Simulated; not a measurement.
System: NiGe, space group Pnma (No. 62).

Starting cell:
```
CELL_PARAMETERS angstrom
-5.39666 0.00000 0.00000
0.00000 -3.48088 0.00000
0.00000 0.00000 11.69216
ATOMIC_POSITIONS crystal
Ni 0.00572 0.25000 0.84509
Ni 0.00572 0.25000 0.34509
Ni 0.99428 0.75000 0.15491
Ni 0.99428 0.75000 0.65491
Ni 0.49428 0.75000 0.09509
Ni 0.49428 0.75000 0.59509
Ni 0.50572 0.25000 0.90491
Ni 0.50572 0.25000 0.40491
Ge 0.18967 0.25000 0.04372
Ge 0.18967 0.25000 0.54372
Ge 0.81033 0.75000 0.95628
Ge 0.81033 0.75000 0.45628
Ge 0.31033 0.75000 0.79372
Ge 0.31033 0.75000 0.29372
Ge 0.68967 0.25000 0.20628
Ge 0.68967 0.25000 0.70628
```

How it was computed, with an electronic-structure code: rigid slide of a crystal across a plane by tilting cell vector c, one fault a cell, unrelaxed, by plane-wave density functional theory with PAW datasets, free energies less that of the undisturbed cell; scalar-relativistic. Level: PBE, no spin polarisation.

- wave cutoff: 420 eV
- k mesh: 7×11×4
- occupations: Gaussian
- smearing width: 0.15 eV
- k shift: (0, 0, 0) (mesh steps)
- start: relaxed
- height of the cut: 0 (fraction of cell vector c)
- slip vector: (1, -1) (multiples of cell vectors a and b)

What does the calculation give for the fault energy and shear traction against slip? The slip takes the values 0.0, 0.2, 0.4, 0.8.

The highest fault energy among the points, a lower bound to the barrier to rigid slip along this vector, is 10100 mJ/m² at slip 0.4; no local minimum, hence no metastable fault, shows among the points. The shear traction goes from 0 GPa at slip 0.0 to −153 GPa at 0.8, not monotonically, with a high of 227 GPa at 0.4.

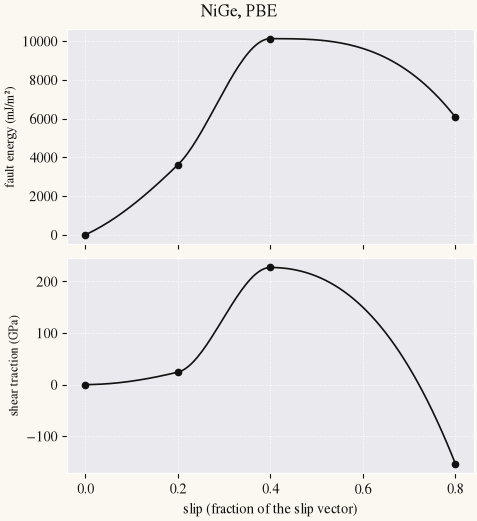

Limits of the calculation: atoms far too close at some points of the scan; no spin polarisation, a magnetic state may lie lower.

Timing: 4 of the runs behind this (PBE single point; inputs of 16 atoms) needed 87 s to 3.3 min of wall time each, on 2 threads of Arm Neoverse V1. Launch command: `dft run input.yaml --threads 2 --pin off --max-ram 5120MiB --backend cpu --events-out ev --progress --plain --runs-dir out`. The hosts were shared, and the program was a development build.
